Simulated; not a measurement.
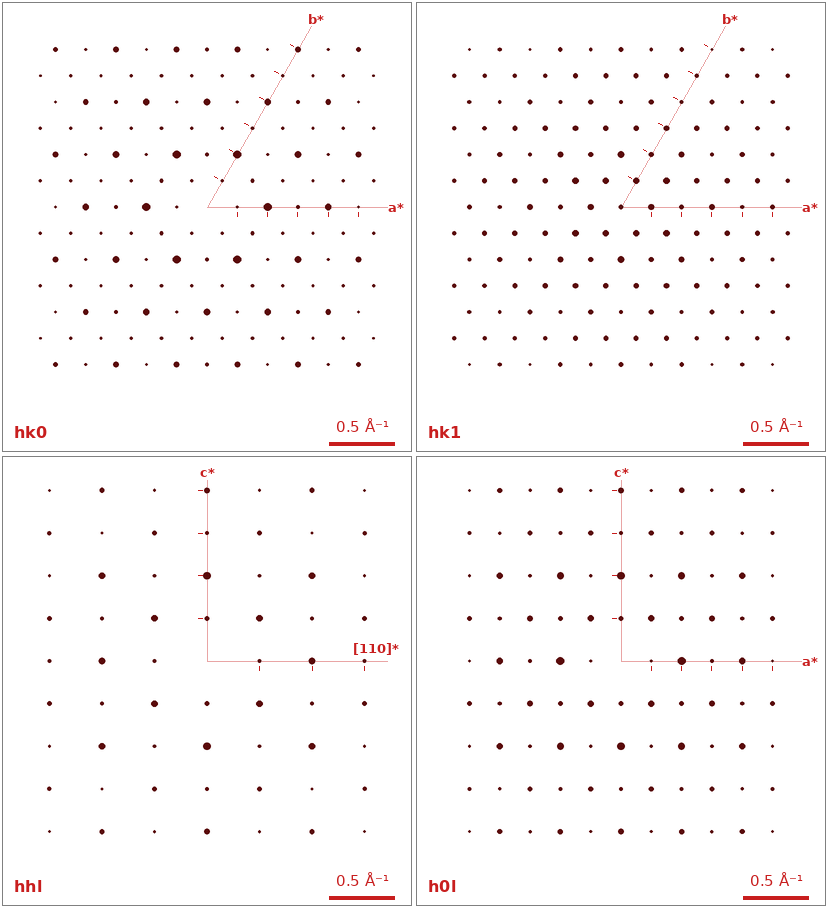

Four undistorted layers of reciprocal space, calculated for a single crystal (X-rays, kinematic |F|², B = 0.5 Å²). Tick marks count the reciprocal lattice steps of the conventional cell along each axis.

Read the reciprocal cell and give the direct cell.

a* = 0.237, b* = 0.237, c* = 0.333 Å⁻¹, γ* = 60°; the cell is hexagonal with a = 4.88 Å, c = 3.00 Å (hexagonal axes).

List the systematic absences.

Reflections are present only under these conditions. hkl: no condition; hk0: no condition; h0l: no condition; hhl: no condition; 00l: no condition. The lattice is primitive (P).

Which space groups fit?

The intensities have Laue symmetry 6/mmm (the hk0 layer shows 6mm, hk1 shows 6mm). With these conditions the candidates are P622 (No. 177), P6mm (No. 183), P-6m2 (No. 187), P-62m (No. 189), P6/mmm (No. 191). Diffraction geometry alone does not choose among them; the structure has P6/mmm. The compound is ZrCo3B2. Structure: coordinates from a relaxation with the program, DFT, PAW plane waves, pbe, spin-orbit.

Run time: the run behind this (6 atoms in its input) took 3.2 min of wall time on 2 threads of Arm Neoverse V2. The command was `dft run input.yaml --threads 2 --pin off --max-ram 3584MiB --backend cpu --events-out ev --progress --plain --runs-dir out`. The host was shared, so the time is rough. The program was a development build.
